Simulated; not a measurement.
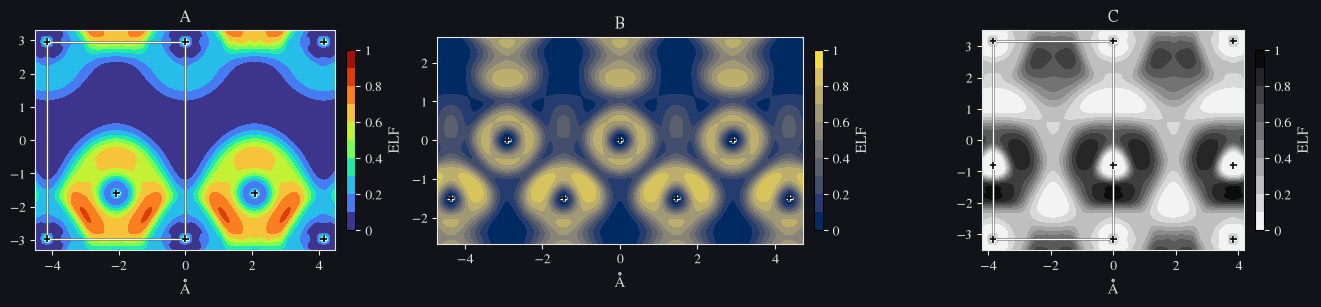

The electron localisation function of 3 systems, each on a plane through atoms (crosses mark nuclei in the plane).

Level of theory: DFT, HSE06, plane waves, PAW.

System 1: GaP, the (010) plane of the conventional cell. Space group P6₃mc; a cell that goes back to a database of computed crystals (as listed there, or changed since), not necessarily the ambient phase; started from the database structure prototype, which need not be the ambient phase.

```
Ga P
1.0
     3.84212    0.00000    0.00000
    -1.92106    3.32737    0.00000
     0.00000    0.00000    6.33696
Ga P
2 2
Cartesian
  1.9211 1.1091 3.1691
  0.0000 2.2183 0.0006
  1.9211 1.1091 5.5379
  0.0000 2.2183 2.3695
```

System 2: WN2, the (011̄) plane of the conventional cell. Space group P-6m2; a cell that goes back to a database of computed crystals (as listed there, or changed since), not necessarily the ambient phase; started from the database structure prototype, which need not be the ambient phase; computed pressure about −6 GPa in this cell.

System 3: InGaAs2, the (010) plane of the conventional cell. Space group P-4m2; a cell that goes back to a database of computed crystals (as listed there, or changed since), not necessarily the ambient phase; started from the database structure prototype, which need not be the ambient phase.

```cif
data_structure
_symmetry_space_group_name_H-M 'P 1'
_symmetry_Int_Tables_number 1
_cell_length_a 4.1560
_cell_length_b 4.1560
_cell_length_c 5.9135
_cell_angle_alpha 90.000
_cell_angle_beta 90.000
_cell_angle_gamma 90.000
_cell_volume 102.14
loop_
_atom_site_label
_atom_site_type_symbol
_atom_site_fract_x
_atom_site_fract_y
_atom_site_fract_z
_atom_site_occupancy
In1 In 0.00000 0.00000 0.50000 1
Ga1 Ga 0.50000 0.50000 0.00000 1
As1 As 0.50000 0.00000 0.76993 1
As2 As 0.00000 0.50000 0.23007 1
```

### Match each panel to its system.

Panel A is system 3, InGaAs2: the plane holds Ga and As. Ga–As (2.48 Å): the ELF peaks at about 0.80 between the atoms; a shared electron pair. Panel B is system 2, WN2: the plane holds W and N. W–N (2.09 Å): the ELF peaks at about 0.85 in the valence shell of N, 0.7 Å from its nucleus, and is about 0.25 at the midpoint. Panel C is system 1, GaP: the plane holds Ga and P. Ga–P (2.37 Å): the ELF peaks at about 0.90 in the valence shell of P, 0.7 Å from its nucleus, and is about 0.80 at the midpoint.

Timing: 3 timed runs behind this (HSE06 single point; inputs of 3 to 4 atoms) took 13 to 36 s of wall time each, on 4 threads of Arm Neoverse N1. Launch command: `dft run input.yaml --threads 4 --pin off --max-ram 4608MiB --backend cpu --events-out ev --progress --plain --runs-dir out`. The hosts were shared, so the times are rough. The program was a development build.
